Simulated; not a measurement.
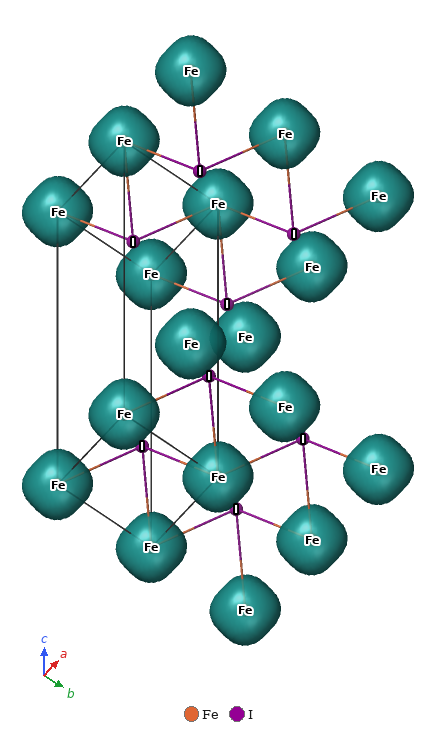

The picture shows: FeI2. Isosurface of the spin density (up minus down) at +0.2 e/Å³ (teal), seen at an oblique angle. Sticks mark near contacts.

Space group P3m1; started from the FeI2 prototype; changed on purpose from its base cell (atom 3 (I) moved 0.02 A along z); spin-polarised.

These are results of DFT PBE, scalar-relativistic, plane waves, PAW, not measurements.

In a PAW calculation such maps are meaningful between the atoms, not at the nuclei.

> Where is the spin, and how is it ordered?

The spin density sits on Fe: +3.4 μB in one cell of 3 atoms, with smaller moments on other sites: I (up to +0.16 μB): parallel moments, as they must be, since the calculation's own cell holds one magnetic site. The cell of the calculation (3 atoms) carries 4.0 μB of net spin moment.

Time and hardware: the PBE single point behind this (3 atoms in its input) took 13 s (wall time) on 4 threads of Intel Xeon Platinum 8488C (Sapphire Rapids), with a peak memory of 0.71 GiB. The host was shared with other jobs. The program was a development build.
